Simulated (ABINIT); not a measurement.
**Optical-spectrum calculation, with input and output: Mo (part 2 of 2)**

The same run, continued: Mo (Im-3m, 1 atom in the cell); Kohn-Sham DFT of a periodic cell, PBEsol, PseudoDojo NC SR PBEsol v0.4.1 standard, no spin polarisation (ABINIT 10.8.3); cutoff 979.61 eV, 16×16×16 k-mesh, methfessel-paxton of 0.136 eV. The structure derives from a Materials Project entry.

Geometry of the input (Å; fractional positions):
```
-1.5838  1.5838  1.5838
1.5838  -1.5838  1.5838
1.5838  1.5838  -1.5838
Mo 0.0000  0.0000  0.0000
```

## The program's output, continued
```
--- !ResultsGS
iteration_state: {dtset: 1, }
comment   : Summary of ground state results
lattice_vectors:
- [ -2.9929652,   2.9929652,   2.9929652, ]
- [  2.9929652,  -2.9929652,   2.9929652, ]
- [  2.9929652,   2.9929652,  -2.9929652, ]
lattice_lengths: [   5.18397,    5.18397,    5.18397, ]
lattice_angles: [109.471, 109.471, 109.471, ] # degrees, (23, 13, 12)
lattice_volume:   1.0724202E+02
convergence: {deltae: -9.379E-13, res2:  8.989E-15, residm:  1.095E-03, diffor: null, }
etotal    :  -7.02756285E+01
entropy   :   0.00000000E+00
fermie    :   6.18147243E-01
cartesian_stress_tensor: # hartree/bohr^3
- [  3.29839549E-04,   0.00000000E+00,   0.00000000E+00, ]
- [  0.00000000E+00,   3.29839549E-04,   0.00000000E+00, ]
- [  0.00000000E+00,   0.00000000E+00,   3.29839549E-04, ]
pressure_GPa:  -9.7042E+00
xred      :
- [  0.0000E+00,   0.0000E+00,   0.0000E+00, Mo]
cartesian_forces: # hartree/bohr
- [ -0.00000000E+00,  -0.00000000E+00,  -0.00000000E+00, ]
force_length_stats: {min:   0.00000000E+00, max:   0.00000000E+00, mean:   0.00000000E+00, }
...

 Integrated electronic density in atomic spheres:
 ------------------------------------------------
 Atom  Sphere_radius  Integrated_density
    1        2.00000         10.48214513
================================================================================

 ----iterations are completed or convergence reached----

 Mean square residual over all n,k,spin=   11.837E-07; max=  10.953E-04
 reduced coordinates (array xred) for    1 atoms
       0.000000000000      0.000000000000      0.000000000000
 rms dE/dt=  0.0000E+00; max dE/dt=  0.0000E+00; dE/dt below (all hartree)
    1       0.000000000000      0.000000000000      0.000000000000

 cartesian coordinates (angstrom) at end:
    1      0.00000000000000     0.00000000000000     0.00000000000000

 cartesian forces (hartree/bohr) at end:
    1     -0.00000000000000    -0.00000000000000    -0.00000000000000
 frms,max,avg= 0.0000000E+00 0.0000000E+00   0.000E+00  0.000E+00  0.000E+00 h/b

 cartesian forces (eV/Angstrom) at end:
    1     -0.00000000000000    -0.00000000000000    -0.00000000000000
 frms,max,avg= 0.0000000E+00 0.0000000E+00   0.000E+00  0.000E+00  0.000E+00 e/A
 length scales=  1.889726125908  1.889726125908  1.889726125908 bohr
              =  1.000000000000  1.000000000000  1.000000000000 angstroms
 Fermi (or HOMO) energy (hartree) =   0.61815   Average Vxc (hartree)=  -0.50056
 Eigenvalues (hartree) for nkpt= 240  k points:
 kpt#   1, nband= 11, wtk=  0.00098, kpt= -0.0156 -0.0156  0.0469 (reduced coord)
  -1.63243   -0.65281   -0.65205   -0.65205    0.35374    0.56684    0.56684    0.57040
   0.67507    0.67507    1.16514
      occupation numbers for kpt#   1
   2.00000    2.00000    2.00000    2.00000    2.00000    2.00000    2.00000    2.00000
   0.00000    0.00000    0.00000
 prteigrs : prtvol=0 or 1, do not print more k-points.

--- !EnergyTerms
iteration_state     : {dtset: 1, }
comment             : Components of total free energy in Hartree
kinetic             :  2.21773723091583E+01
hartree             :  8.97336701628593E+00
xc                  : -1.02330932758690E+01
Ewald energy        : -5.95805255149814E+01
psp_core            :  2.08219156036355E+00
local_psp           : -4.22703684965891E+01
non_local_psp       :  8.57541750845263E+00
internal            : -7.02756388931790E+01
'-kT*entropy'       :  1.03747779260529E-05
total_energy        : -7.02756285184011E+01
total_energy_eV     : -1.91229727129329E+03
band_energy         : -4.21873444652452E+00
...

 Cartesian components of stress tensor (hartree/bohr^3)
  sigma(1 1)=  3.29839549E-04  sigma(3 2)=  0.00000000E+00
  sigma(2 2)=  3.29839549E-04  sigma(3 1)=  0.00000000E+00
  sigma(3 3)=  3.29839549E-04  sigma(2 1)=  0.00000000E+00

-Cartesian components of stress tensor (GPa)         [Pressure= -9.7042E+00 GPa]
- sigma(1 1)=  9.70421458E+00  sigma(3 2)=  0.00000000E+00
- sigma(2 2)=  9.70421458E+00  sigma(3 1)=  0.00000000E+00
- sigma(3 3)=  9.70421458E+00  sigma(2 1)=  0.00000000E+00

================================================================================
== DATASET  2 ==================================================================

--- !DatasetInfo
iteration_state: {dtset: 2, }
dimensions: {natom: 1, nkpt: 240, mband: 23, nsppol: 1, nspinor: 1, nspden: 1, mpw: 1130, }
cutoff_energies: {ecut:  36.0, pawecutdg:  -1.0, }
electrons: {nelect:   1.40000000E+01, charge:   0.00000000E+00, occopt:   6.00000000E+00, tsmear:   4.99790782E-03, }
meta: {optdriver: 0, ionmov: 0, optcell: 0, iscf: -3, paral_kgb: 0, }
...

 mkfilename : getden/=0, take file _DEN from output of DATASET   1.

 Real(R)+Recip(G) space primitive vectors, cartesian coordinates (Bohr,Bohr^-1):
 R(1)= -2.9929652  2.9929652  2.9929652  G(1)=  0.0000000  0.1670584  0.1670584
 R(2)=  2.9929652 -2.9929652  2.9929652  G(2)=  0.1670584  0.0000000  0.1670584
 R(3)=  2.9929652  2.9929652 -2.9929652  G(3)=  0.1670584  0.1670584  0.0000000
 Unit cell volume ucvol=  1.0724202E+02 bohr^3
 Angles (23,13,12)=  1.09471221E+02  1.09471221E+02  1.09471221E+02 degrees

 getcut: wavevector=  0.0000  0.0000  0.0000  ngfft=  30  30  30
         ecut(hartree)=     36.000   => boxcut(ratio)=   2.14261
--------------------------------------------------------------------------------

================================================================================

--- !BeginCycle
iteration_state: {dtset: 2, }
solver: {iscf: -3, nstep: 120, nline: 4, wfoptalg: 0, }
tolerances: {tolwfr: 1.00E-12, }
...

     iter   Etot(hartree)      deltaE(h)  residm     vres2
 Non-SCF case, kpt    1 ( -0.01563 -0.01563  0.04688), residuals and eigenvalues=
  1.66E-13  8.65E-14  7.33E-13  7.39E-13  4.93E-13  2.98E-13  1.91E-13  8.67E-14
  3.29E-13  3.57E-13  1.01E-13  1.79E-13  4.73E-13  3.56E-13  5.56E-13  5.36E-13
  7.76E-13  9.35E-13  5.09E-13  4.09E-13  2.45E-13  1.22E-10  1.46E-04
 -1.6324E+00 -6.5281E-01 -6.5205E-01 -6.5205E-01  3.5374E-01  5.6684E-01
  5.6684E-01  5.7040E-01  6.7507E-01  6.7507E-01  1.1651E+00  1.1679E+00
  1.1679E+00  1.5605E+00  1.5605E+00  1.6834E+00  1.7144E+00  1.7144E+00
  1.8938E+00  1.9044E+00  1.9044E+00  2.0933E+00  2.2758E+00
 prteigrs : prtvol=0 or 1, do not print more k-points.

--- !ResultsGS
iteration_state: {dtset: 2, }
comment   : Summary of ground state results
lattice_vectors:
- [ -2.9929652,   2.9929652,   2.9929652, ]
- [  2.9929652,  -2.9929652,   2.9929652, ]
- [  2.9929652,   2.9929652,  -2.9929652, ]
lattice_lengths: [   5.18397,    5.18397,    5.18397, ]
lattice_angles: [109.471, 109.471, 109.471, ] # degrees, (23, 13, 12)
lattice_volume:   1.0724202E+02
convergence: {deltae:  0.000E+00, res2:  0.000E+00, residm:  9.994E-13, diffor:  0.000E+00, }
etotal    :  -7.02756285E+01
entropy   :   0.00000000E+00
fermie    :   6.18147244E-01
cartesian_stress_tensor: null
pressure_GPa: null
xred      :
- [  0.0000E+00,   0.0000E+00,   0.0000E+00, Mo]
cartesian_forces: null
force_length_stats: {min: null, max: null, mean: null, }
...

 Integrated electronic density in atomic spheres:
 ------------------------------------------------
 Atom  Sphere_radius  Integrated_density
    1        2.00000         10.48214513
================================================================================

 ----iterations are completed or convergence reached----

 Mean square residual over all n,k,spin=   42.683E-14; max=  99.942E-14
 reduced coordinates (array xred) for    1 atoms
       0.000000000000      0.000000000000      0.000000000000

 cartesian coordinates (angstrom) at end:
    1      0.00000000000000     0.00000000000000     0.00000000000000
 length scales=  1.889726125908  1.889726125908  1.889726125908 bohr
              =  1.000000000000  1.000000000000  1.000000000000 angstroms
 Eigenvalues (hartree) for nkpt= 240  k points:
 kpt#   1, nband= 23, wtk=  0.00098, kpt= -0.0156 -0.0156  0.0469 (reduced coord)
  -1.63243   -0.65281   -0.65205   -0.65205    0.35374    0.56684    0.56684    0.57040
   0.67507    0.67507    1.16514    1.16793    1.16793    1.56045    1.56045    1.68336
   1.71439    1.71439    1.89379    1.90441    1.90441    2.09326    2.27576
      occupation numbers for kpt#   1
   2.00000    2.00000    2.00000    2.00000    2.00000    2.00000    2.00000    2.00000
   0.00000    0.00000    0.00000    0.00000    0.00000    0.00000    0.00000    0.00000
   0.00000    0.00000    0.00000    0.00000    0.00000    0.00000    0.00000
 prteigrs : prtvol=0 or 1, do not print more k-points.

--- !EnergyTerms
iteration_state     : {dtset: 2, }
comment             : Components of total free energy in Hartree
kinetic             :  2.21773723698774E+01
hartree             :  8.97336701628594E+00
xc                  : -1.02330932758690E+01
Ewald energy        : -5.95805255149814E+01
psp_core            :  2.08219156036355E+00
local_psp           : -4.22703684965891E+01
non_local_psp       :  8.57541758774572E+00
internal            : -7.02756387531669E+01
'-kT*entropy'       :  1.03747793910885E-05
total_energy        : -7.02756283783875E+01
...

--- !EnergyTermsDC
iteration_state     : {dtset: 2, }
comment             : '"Double-counting" decomposition of free energy'
band_energy         : -4.21873444243925E+00
Ewald energy        : -5.95805255149814E+01
psp_core            :  2.08219156036355E+00
xc_dc               : -8.55857049612275E+00
internal            : -7.02756388931799E+01
'-kT*entropy'       :  1.03747793910885E-05
total_energy_dc     : -7.02756285184005E+01
...

================================================================================
== DATASET  3 ==================================================================

--- !DatasetInfo
iteration_state: {dtset: 3, }
dimensions: {natom: 1, nkpt: 240, mband: 19, nsppol: 1, nspinor: 1, nspden: 1, mpw: 1130, }
cutoff_energies: {ecut:  36.0, pawecutdg:  -1.0, }
electrons: {nelect:   1.40000000E+01, charge:   0.00000000E+00, occopt:   6.00000000E+00, tsmear:   4.99790782E-03, }
meta: {optdriver: 8, wfk_task: 7, }
...

 mkfilename : getwfk/=0, take file _WFK from output of DATASET   2.

--------------------------------------------------------------------------------

 Computation of velocity matrix elements (DDK)

 Parameters extracted from the Abinit header:
    ecut:     36.0
    nkpt:    8192
    mband:   23
    nsppol:  1
    nspinor: 1
    useylm:  0
    inclvkb: 2
    bmin: 1, bmax: 23
    Computing diagonal and off-diagonal matrix elements
    Between band index bmin: 1, bmax: 23

== END DATASET(S) ==============================================================
================================================================================

 -outvars: echo values of variables after computation  --------
            acell      1.8897261259E+00  1.8897261259E+00  1.8897261259E+00 Bohr
           etotal1    -7.0275628518E+01
           etotal2    -7.0275628518E+01
           etotal3     0.0000000000E+00
            fcart1    -0.0000000000E+00 -0.0000000000E+00 -0.0000000000E+00
            fcart3     0.0000000000E+00  0.0000000000E+00  0.0000000000E+00
            rprim     -1.5838089719E+00  1.5838089719E+00  1.5838089719E+00
                       1.5838089719E+00 -1.5838089719E+00  1.5838089719E+00
                       1.5838089719E+00  1.5838089719E+00 -1.5838089719E+00
           strten1     3.2983954950E-04  3.2983954950E-04  3.2983954950E-04
                       0.0000000000E+00  0.0000000000E+00  0.0000000000E+00
           strten3     0.0000000000E+00  0.0000000000E+00  0.0000000000E+00
                       0.0000000000E+00  0.0000000000E+00  0.0000000000E+00
 Calculation completed.
```

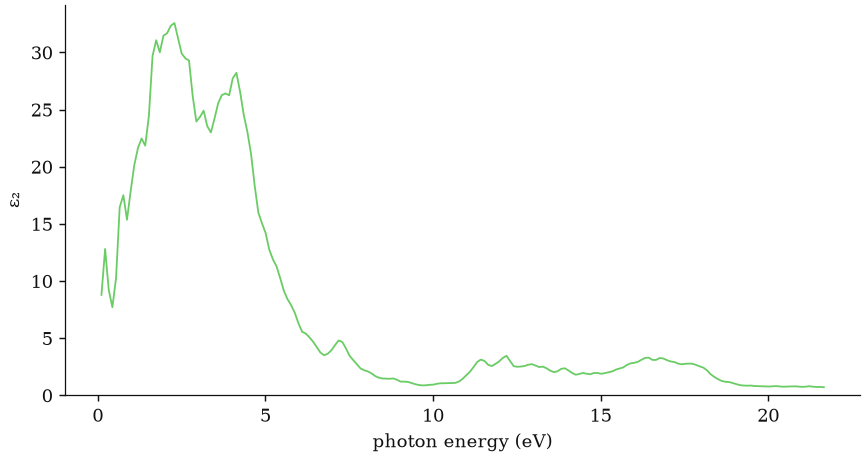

Fig. 1: Imaginary part of the dielectric function (first component that the program prints). The highest peak, 32.6, lies at 2.29 eV.

## Summary

| quantity | value |
| --- | --- |
| outcome | converged |
| space group (tolerance 0.01 Å) | Im-3m (229) |
| electrons treated | 14 |
| free energy | −1912.2973 eV |
| Fermi energy | 16.821 eV |
| pressure | −9.70 GPa |
| largest force (length of the vector) | under 0.001 eV/Å |
| hardware | 1 thread of Arm Neoverse V1, 112 GiB of memory available, shared host |

## Remarks

Points of doubt noted for this run: no intraband term. The cell is under a tension of 9.7 GPa at this level, so it is not at its volume of zero pressure.
